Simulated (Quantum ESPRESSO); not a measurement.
Projected density-of-states run, with input and output: NiSi2 (part 1 of 2)

The run: projected density-of-states run of NiSi2 (Fm-3m, 3 atoms in the cell). Method and program: Kohn-Sham DFT of a periodic cell, PBEsol, GBRV 1.5 PBEsol, spin-polarised (Quantum ESPRESSO 7.5).

The structure derives from an entry of the Crystallography Open Database.

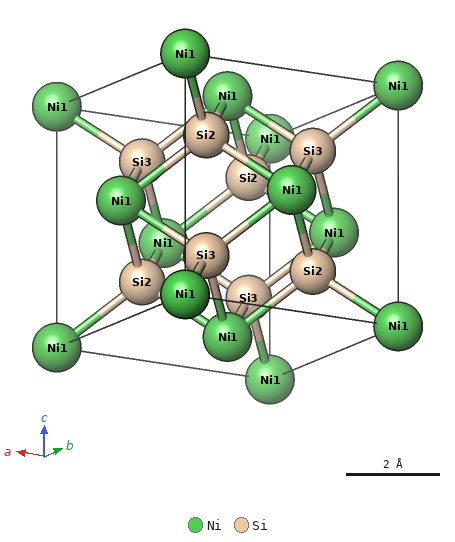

*The input geometry (ball-and-stick view of the cell 4 times as large as that of the calculation, set on its symmetry axes, seen at an oblique angle; atoms are numbered from 1 in the order of the input). An atom can appear more than once, as a periodic image.*

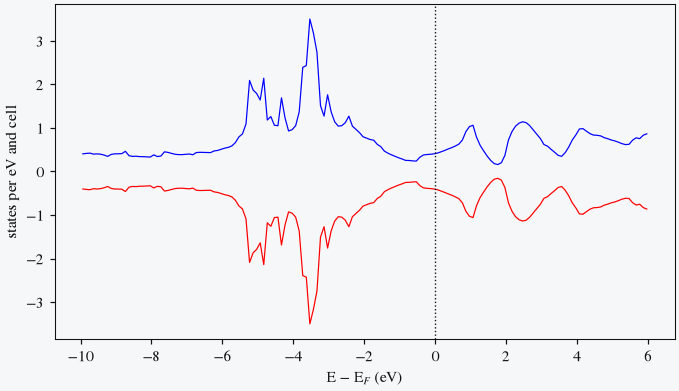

*Density of states from the levels on the mesh of the run, whose fine structure reflects that mesh, with energies from the Fermi level of the run (spin down drawn downwards).*

At the top of the window the curve may fall because the computed bands end.

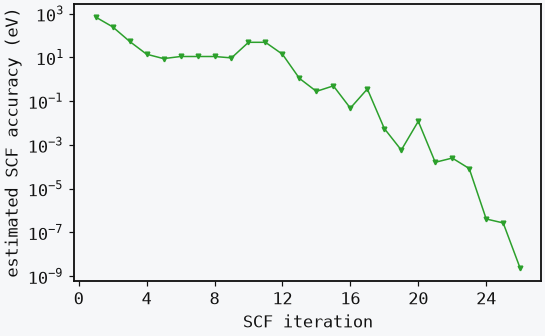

*Convergence of the self-consistent field: estimated SCF accuracy against the iteration.*

The field takes 26 iterations in all.

These pictures come from the run below.

### Input
```
&CONTROL
  calculation = 'scf'
  prefix = 'pwscf'
  outdir = './tmp'
  pseudo_dir = './pseudo'
  tprnfor = .true.
  tstress = .true.
  disk_io = 'low'
/
&SYSTEM
  ibrav = 0
  nat = 3
  ntyp = 2
  ecutwfc = 45
  ecutrho = 360
  nbnd = 23
  occupations = 'smearing'
  smearing = 'fd'
  degauss = 0.00367493
  nspin = 2
  starting_magnetization(1) = 0.0556
  starting_magnetization(2) = 0
/
&ELECTRONS
  conv_thr = 6d-10
  electron_maxstep = 120
  mixing_beta = 0.3
/
ATOMIC_SPECIES
Ni    58.6934 ni_pbesol_v1.4.uspp.F.UPF
Si    28.0850 si_pbesol_v1.uspp.F.UPF
CELL_PARAMETERS bohr
   0.0000000000    5.1079297149    5.1079297149
   5.1079297149    0.0000000000    5.1079297149
   5.1079297149    5.1079297149    0.0000000000
ATOMIC_POSITIONS bohr
Ni     0.0000000000    0.0000000000    0.0000000000
Si     7.6618945723    7.6618945723    7.6618945723
Si     2.5539648574    2.5539648574    2.5539648574
K_POINTS automatic
6 6 6 0 0 0
```

### File nscf.in
```
&CONTROL
  calculation = 'nscf'
  prefix = 'pwscf'
  outdir = './tmp'
  pseudo_dir = './pseudo'
  disk_io = 'low'
/
&SYSTEM
  ibrav = 0
  nat = 3
  ntyp = 2
  ecutwfc = 45
  ecutrho = 360
  nbnd = 23
  occupations = 'tetrahedra_opt'
  nspin = 2
  starting_magnetization(1) = 0.0556
  starting_magnetization(2) = 0
/
&ELECTRONS
  conv_thr = 1d-08
  electron_maxstep = 120
  mixing_beta = 0.3
  startingwfc = 'random'
/
ATOMIC_SPECIES
Ni    58.6934 ni_pbesol_v1.4.uspp.F.UPF
Si    28.0850 si_pbesol_v1.uspp.F.UPF
CELL_PARAMETERS bohr
   0.0000000000    5.1079297149    5.1079297149
   5.1079297149    0.0000000000    5.1079297149
   5.1079297149    5.1079297149    0.0000000000
ATOMIC_POSITIONS bohr
Ni     0.0000000000    0.0000000000    0.0000000000
Si     7.6618945723    7.6618945723    7.6618945723
Si     2.5539648574    2.5539648574    2.5539648574
K_POINTS automatic
9 9 9 0 0 0
```

### File projwfc.in
```
&PROJWFC
  prefix = 'pwscf'
  outdir = './tmp'
  filpdos = 'p'
  Emin = -2
  Emax = 23
  DeltaE = 0.05
/
```

Command:
```bash
OMP_NUM_THREADS=1 mpirun -n 2 pw.x -nk 2 -in pw.in > pw.out
OMP_NUM_THREADS=1 mpirun -n 2 pw.x -nk 2 -in nscf.in > nscf.out
OMP_NUM_THREADS=1 mpirun -n 1 projwfc.x -in projwfc.in > projwfc.out
```

### Output
```
This program is part of the open-source Quantum ESPRESSO suite
     for quantum simulation of materials; please cite
         "P. Giannozzi et al., J. Phys.:Condens. Matter 21 395502 (2009);
         "P. Giannozzi et al., J. Phys.:Condens. Matter 29 465901 (2017);
         "P. Giannozzi et al., J. Chem. Phys. 152 154105 (2020);
          URL
     in publications or presentations arising from this work. More details at

     Message from routine setup:
     using ibrav=0 with symmetry is DISCOURAGED, use correct ibrav instead

     K-points division:     npool     =       2
     Subspace diagonalization in iterative solution of the eigenvalue problem:
     a serial algorithm will be used

     G-vector sticks info
     --------------------
     sticks:   dense  smooth     PW     G-vecs:    dense   smooth      PW
     Sum        1285     649    199                30731    10969    1893

     Using Slab Decomposition

     bravais-lattice index     =            0
     lattice parameter (alat)  =       7.2237  a.u.
     unit-cell volume          =     266.5414 (a.u.)^3
     number of atoms/cell      =            3
     number of atomic types    =            2
     number of electrons       =        26.00
     number of Kohn-Sham states=           23
     kinetic-energy cutoff     =      45.0000  Ry
     charge density cutoff     =     360.0000  Ry
     scf convergence threshold =      6.0E-10
     mixing beta               =       0.3000
     number of iterations used =            8  plain     mixing
     Exchange-correlation= SLA  PW   PSX  PSC
                           (   1   4  10   8   0   0   0)

     celldm(1)=   7.223703  celldm(2)=   0.000000  celldm(3)=   0.000000
     celldm(4)=   0.000000  celldm(5)=   0.000000  celldm(6)=   0.000000

     crystal axes: (cart. coord. in units of alat)
               a(1) = (   0.000000   0.707107   0.707107 )
               a(2) = (   0.707107   0.000000   0.707107 )
               a(3) = (   0.707107   0.707107   0.000000 )

     reciprocal axes: (cart. coord. in units 2 pi/alat)
               b(1) = ( -0.707107  0.707107  0.707107 )
               b(2) = (  0.707107 -0.707107  0.707107 )
               b(3) = (  0.707107  0.707107 -0.707107 )

     PseudoPot. # 1 for Ni read from file:
     ni_pbesol_v1.4.uspp.F.UPF
     Pseudo is Ultrasoft + core correction, Zval = 18.0
     Generated by new atomic code, or converted to UPF format
     Using radial grid of  865 points,  6 beta functions with:
                l(1) =   0
                l(2) =   0
                l(3) =   1
                l(4) =   1
                l(5) =   2
                l(6) =   2
     Q(r) pseudized with 10 coefficients,  rinner =    0.980   0.980   0.980
                                                       0.980   0.980

     PseudoPot. # 2 for Si read from file:
     si_pbesol_v1.uspp.F.UPF
     Pseudo is Ultrasoft + core correction, Zval =  4.0
     Generated by new atomic code, or converted to UPF format
     Using radial grid of  899 points,  6 beta functions with:
                l(1) =   0
                l(2) =   0
                l(3) =   1
                l(4) =   1
                l(5) =   2
                l(6) =   2
     Q(r) pseudized with  8 coefficients,  rinner =    0.900   0.900   0.900
                                                       0.900   0.900

     atomic species   valence    mass     pseudopotential
     Ni               18.00    58.69340     Ni( 1.00)
     Si                4.00    28.08500     Si( 1.00)

     Starting magnetic structure
     atomic species   magnetization
     Ni              0.056
     Si              0.000

     48 Sym. Ops., with inversion, found

   Cartesian axes

     site n.     atom                  positions (alat units)
         1        Ni     tau(   1) = (   0.0000000   0.0000000   0.0000000  )
         2        Si     tau(   2) = (   1.0606602   1.0606602   1.0606602  )
         3        Si     tau(   3) = (   0.3535534   0.3535534   0.3535534  )

     number of k points=    16  Fermi-Dirac smearing, width (Ry)=  0.0037
                       cart. coord. in units 2pi/alat
        k(    1) = (   0.0000000   0.0000000   0.0000000), wk =   0.0046296
        k(    2) = (   0.1178511   0.1178511  -0.1178511), wk =   0.0370370
        k(    3) = (   0.2357023   0.2357023  -0.2357023), wk =   0.0370370
        k(    4) = (  -0.3535534  -0.3535534   0.3535534), wk =   0.0185185
        k(    5) = (   0.2357023   0.0000000  -0.0000000), wk =   0.0277778
        k(    6) = (   0.3535534   0.1178511  -0.1178511), wk =   0.1111111
        k(    7) = (  -0.2357023  -0.4714045   0.4714045), wk =   0.1111111
        k(    8) = (  -0.1178511  -0.3535534   0.3535534), wk =   0.1111111
        k(    9) = (   0.0000000  -0.2357023   0.2357023), wk =   0.0555556
        k(   10) = (   0.4714045   0.0000000  -0.0000000), wk =   0.0277778
        k(   11) = (  -0.1178511  -0.5892557   0.5892557), wk =   0.1111111
        k(   12) = (  -0.0000000  -0.4714045   0.4714045), wk =   0.0555556
        k(   13) = (  -0.7071068   0.0000000   0.0000000), wk =   0.0138889
        k(   14) = (  -0.2357023  -0.4714045   0.7071068), wk =   0.1111111
        k(   15) = (  -0.1178511  -0.3535534   0.5892557), wk =   0.1111111
        k(   16) = (  -0.7071068   0.2357023   0.0000000), wk =   0.0555556

     Dense  grid:    30731 G-vectors     FFT dimensions: (  45,  45,  45)

     Smooth grid:    10969 G-vectors     FFT dimensions: (  32,  32,  32)

     Check: negative core charge=   -0.000002
     Generating pointlists ...
     new r_m :   0.2526 (alat units)  1.8247 (a.u.) for type    1
     new r_m :   0.2526 (alat units)  1.8247 (a.u.) for type    2

     Initial potential from superposition of free atoms

     starting charge      23.9987, renormalised to      26.0000
     Starting wfcs are   21 randomized atomic wfcs +    2 random wfcs

     Self-consistent Calculation

     iteration #  1     ecut=    45.00 Ry     beta= 0.30
     Davidson diagonalization with overlap
     ethr =  1.00E-02,  avg # of iterations =  5.4

     total energy              =    -345.74466564 Ry
     estimated scf accuracy    <      51.24722661 Ry

     total magnetization       =     0.04 Bohr mag/cell
     absolute magnetization    =     0.10 Bohr mag/cell

     iteration #  2     ecut=    45.00 Ry     beta= 0.30
     Davidson diagonalization with overlap
     ethr =  1.00E-02,  avg # of iterations =  3.0

     total energy              =    -362.16995533 Ry
     estimated scf accuracy    <      18.09085303 Ry

     total magnetization       =     0.01 Bohr mag/cell
     absolute magnetization    =     0.04 Bohr mag/cell

     iteration #  3     ecut=    45.00 Ry     beta= 0.30
     Davidson diagonalization with overlap
     ethr =  1.00E-02,  avg # of iterations =  2.0

     total energy              =    -362.37244111 Ry
     estimated scf accuracy    <       3.97278985 Ry

     total magnetization       =     0.01 Bohr mag/cell
     absolute magnetization    =     0.08 Bohr mag/cell

     iteration #  4     ecut=    45.00 Ry     beta= 0.30
     Davidson diagonalization with overlap
     ethr =  1.00E-02,  avg # of iterations =  1.1

     total energy              =    -362.49628885 Ry
     estimated scf accuracy    <       1.05304191 Ry

     total magnetization       =     0.02 Bohr mag/cell
     absolute magnetization    =     0.12 Bohr mag/cell

     iteration #  5     ecut=    45.00 Ry     beta= 0.30
     Davidson diagonalization with overlap
     ethr =  4.05E-03,  avg # of iterations =  1.0

     total energy              =    -362.12799276 Ry
     estimated scf accuracy    <       0.64330610 Ry

     total magnetization       =     0.08 Bohr mag/cell
     absolute magnetization    =     0.17 Bohr mag/cell

     iteration #  6     ecut=    45.00 Ry     beta= 0.30
     Davidson diagonalization with overlap
     ethr =  2.47E-03,  avg # of iterations =  2.5

     total energy              =    -362.39766974 Ry
     estimated scf accuracy    <       0.79359249 Ry

     total magnetization       =     0.02 Bohr mag/cell
     absolute magnetization    =     0.08 Bohr mag/cell

     iteration #  7     ecut=    45.00 Ry     beta= 0.30
     Davidson diagonalization with overlap
     ethr =  2.47E-03,  avg # of iterations =  1.0

     total energy              =    -362.39804839 Ry
     estimated scf accuracy    <       0.78889714 Ry

     total magnetization       =     0.02 Bohr mag/cell
     absolute magnetization    =     0.08 Bohr mag/cell

     iteration #  8     ecut=    45.00 Ry     beta= 0.30
     Davidson diagonalization with overlap
     ethr =  2.47E-03,  avg # of iterations =  1.0

     total energy              =    -362.39057633 Ry
     estimated scf accuracy    <       0.79499587 Ry

     total magnetization       =     0.02 Bohr mag/cell
     absolute magnetization    =     0.07 Bohr mag/cell

     iteration #  9     ecut=    45.00 Ry     beta= 0.30
     Davidson diagonalization with overlap
     ethr =  2.47E-03,  avg # of iterations =  1.0

     total energy              =    -362.53429663 Ry
     estimated scf accuracy    <       0.70188377 Ry

     total magnetization       =     0.02 Bohr mag/cell
     absolute magnetization    =     0.07 Bohr mag/cell

     iteration # 10     ecut=    45.00 Ry     beta= 0.30
     Davidson diagonalization with overlap
     ethr =  2.47E-03,  avg # of iterations =  1.0

     total energy              =    -362.62240863 Ry
     estimated scf accuracy    <       3.61427808 Ry

     total magnetization       =     0.01 Bohr mag/cell
     absolute magnetization    =     0.06 Bohr mag/cell

     iteration # 11     ecut=    45.00 Ry     beta= 0.30
     Davidson diagonalization with overlap
     ethr =  2.47E-03,  avg # of iterations =  1.0

     total energy              =    -362.33295690 Ry
     estimated scf accuracy    <       3.58380365 Ry

     total magnetization       =     0.01 Bohr mag/cell
     absolute magnetization    =     0.05 Bohr mag/cell

     iteration # 12     ecut=    45.00 Ry     beta= 0.30
     Davidson diagonalization with overlap
     ethr =  2.47E-03,  avg # of iterations =  1.2

     total energy              =    -362.18109497 Ry
     estimated scf accuracy    <       1.03043257 Ry

     total magnetization       =    -0.01 Bohr mag/cell
     absolute magnetization    =     0.04 Bohr mag/cell

     iteration # 13     ecut=    45.00 Ry     beta= 0.30
     Davidson diagonalization with overlap
     ethr =  2.47E-03,  avg # of iterations =  1.1

     total energy              =    -362.30678898 Ry
     estimated scf accuracy    <       0.08375099 Ry

     total magnetization       =    -0.01 Bohr mag/cell
     absolute magnetization    =     0.05 Bohr mag/cell

     iteration # 14     ecut=    45.00 Ry     beta= 0.30
     Davidson diagonalization with overlap
     ethr =  3.22E-04,  avg # of iterations =  1.6

     total energy              =    -362.31353137 Ry
     estimated scf accuracy    <       0.02046311 Ry

     total magnetization       =     0.00 Bohr mag/cell
     absolute magnetization    =     0.01 Bohr mag/cell

     iteration # 15     ecut=    45.00 Ry     beta= 0.30
     Davidson diagonalization with overlap
     ethr =  7.87E-05,  avg # of iterations =  1.3

     total energy              =    -362.30114324 Ry
     estimated scf accuracy    <       0.03698698 Ry

     total magnetization       =     0.00 Bohr mag/cell
     absolute magnetization    =     0.01 Bohr mag/cell

     iteration # 16     ecut=    45.00 Ry     beta= 0.30
     Davidson diagonalization with overlap
     ethr =  7.87E-05,  avg # of iterations =  1.2

     total energy              =    -362.30469590 Ry
     estimated scf accuracy    <       0.00350228 Ry

     total magnetization       =     0.01 Bohr mag/cell
     absolute magnetization    =     0.01 Bohr mag/cell

     iteration # 17     ecut=    45.00 Ry     beta= 0.30
     Davidson diagonalization with overlap
     ethr =  1.35E-05,  avg # of iterations =  2.3

     total energy              =    -362.30207442 Ry
     estimated scf accuracy    <       0.02642539 Ry

     total magnetization       =    -0.01 Bohr mag/cell
     absolute magnetization    =     0.01 Bohr mag/cell

     iteration # 18     ecut=    45.00 Ry     beta= 0.30
     Davidson diagonalization with overlap
     ethr =  1.35E-05,  avg # of iterations =  2.0

     total energy              =    -362.30405574 Ry
     estimated scf accuracy    <       0.00041407 Ry

     total magnetization       =    -0.00 Bohr mag/cell
     absolute magnetization    =     0.01 Bohr mag/cell

     iteration # 19     ecut=    45.00 Ry     beta= 0.30
     Davidson diagonalization with overlap
     ethr =  1.59E-06,  avg # of iterations =  1.6

     total energy              =    -362.30416630 Ry
     estimated scf accuracy    <       0.00004239 Ry

     total magnetization       =     0.00 Bohr mag/cell
     absolute magnetization    =     0.00 Bohr mag/cell

     iteration # 20     ecut=    45.00 Ry     beta= 0.30
     Davidson diagonalization with overlap
     ethr =  1.63E-07,  avg # of iterations =  2.0

     total energy              =    -362.30400811 Ry
     estimated scf accuracy    <       0.00088556 Ry

     total magnetization       =     0.00 Bohr mag/cell
     absolute magnetization    =     0.00 Bohr mag/cell

     iteration # 21     ecut=    45.00 Ry     beta= 0.30
     Davidson diagonalization with overlap
     ethr =  1.63E-07,  avg # of iterations =  2.0

     total energy              =    -362.30409822 Ry
     estimated scf accuracy    <       0.00001203 Ry

     total magnetization       =     0.00 Bohr mag/cell
     absolute magnetization    =     0.01 Bohr mag/cell

     iteration # 22     ecut=    45.00 Ry     beta= 0.30
     Davidson diagonalization with overlap
     ethr =  4.63E-08,  avg # of iterations =  1.0

     total energy              =    -362.30409402 Ry
     estimated scf accuracy    <       0.00001818 Ry

     total magnetization       =     0.00 Bohr mag/cell
     absolute magnetization    =     0.01 Bohr mag/cell

     iteration # 23     ecut=    45.00 Ry     beta= 0.30
     Davidson diagonalization with overlap
     ethr =  4.63E-08,  avg # of iterations =  1.1

     total energy              =    -362.30409324 Ry
     estimated scf accuracy    <       0.00000607 Ry

     total magnetization       =     0.00 Bohr mag/cell
     absolute magnetization    =     0.00 Bohr mag/cell

     iteration # 24     ecut=    45.00 Ry     beta= 0.30
     Davidson diagonalization with overlap
     ethr =  2.33E-08,  avg # of iterations =  1.8
```

Cost: the Quantum ESPRESSO run behind this (3 atoms in its input) needed 38 s on 2 MPI ranks of Arm Neoverse V2. The host was shared with other jobs.
